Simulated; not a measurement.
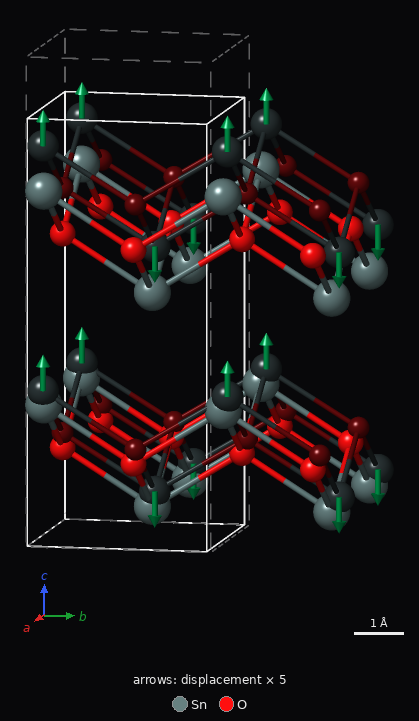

Solid SnO, drawn pale, and a changed version of it, drawn solid. The green arrows show how the atoms are displaced (without the part that the change of the cell carries along), magnified 5 times. A ball-and-stick model of the cell of the calculation, repeated 2 × 2 × 1 with one cell outlined, seen slightly off an axis.

The calculation used DFT PBE, scalar-relativistic, plane waves, PAW. Settings: plane-wave cutoff 420 eV; k-point mesh 10 × 10 × 4; occupations gaussian; no spin polarisation. Smearing widths differ between the runs.

### What was done to the structure, and with what result?

The crystal is put under a hydrostatic pressure of 8 GPa. Cell and atoms are relaxed at that pressure. Energy change: +62.2 meV per atom. The pressure goes from 0.0 to 8.0 GPa. The gap on the k-mesh of 0.52 eV closes: the variant is metallic. Cell: a = b 3.868 → 3.764 Å (−2.7 %), c 10.171 → 8.876 Å (−12.7 %). Volume −17.4 %. The largest moves relative to the cell, 0.15 Å, are those of Sn atoms. O stays in place. Near-neighbour distances before and after: O–Sn 2.255 → 2.212 Å. The space group stays P4/nmm (No. 129).

Limits of the set-up: without a dispersion correction the spacing of layers or molecules that only dispersion holds together is unreliable.

Time and hardware: of two of the runs behind this (inputs of 8 atoms), the shorter needed 3.9 min of wall time and the longer 4.5 min, on 2 threads of Intel Xeon at 2.5 GHz (Skylake/Cascade Lake). For example: PBE cell relaxation, 4.5 min. The hosts were shared with other jobs. The program was a development build.
